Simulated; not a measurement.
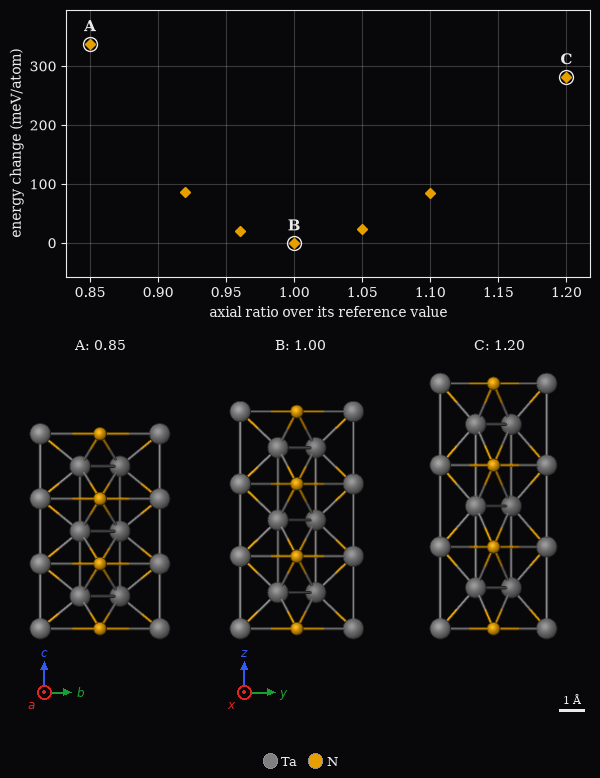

A crystal of TaN (P6/mmm): the ratio of the cell's length along z to its lengths across, counted as 1 for the reference, is changed at fixed volume (a c/a path), with the atoms kept at their fractional coordinates. x, y and z are the Cartesian axes of the input. The lettered frames are marked on the plot. The picture is a ball-and-stick view of the cell of the calculation, repeated 2 × 1 × 3 with one cell outlined, seen along the a axis.

Theory: DFT r2SCAN, scalar-relativistic, plane waves, PAW. (plane-wave cutoff 500 eV; k-point mesh 12 × 12 × 18; occupations gaussian; smearing width 0.15 eV; no spin polarisation). Energies (free energies at the smearing named) are counted from the relaxed crystal.

> Read off the main features of the energy profile.

Of the computed points the lowest is at the relative ratio 1.00, 0 meV/atom. At the ends of the scan the energy is 338 meV/atom (0.85) and 282 meV/atom (1.20). The distortion keeps the space group P6/mmm. At the relative ratio 1.20 the cell of the drawing goes a 5.239 → 4.930 Å, b 5.239 → 4.930 Å, c 2.905 → 3.280 Å.

Cost: 7 of the runs behind this (r2SCAN single point; inputs of 6 atoms) needed 47 to 64 s of wall time each (median 51 s), on one thread of Arm Neoverse V2. Launch command: `dft run input.yaml --threads 1 --pin off --max-ram 2560MiB --backend cpu --events-out ev --progress --plain --runs-dir out`. The hosts were shared, so the times are rough. The program was a development build.
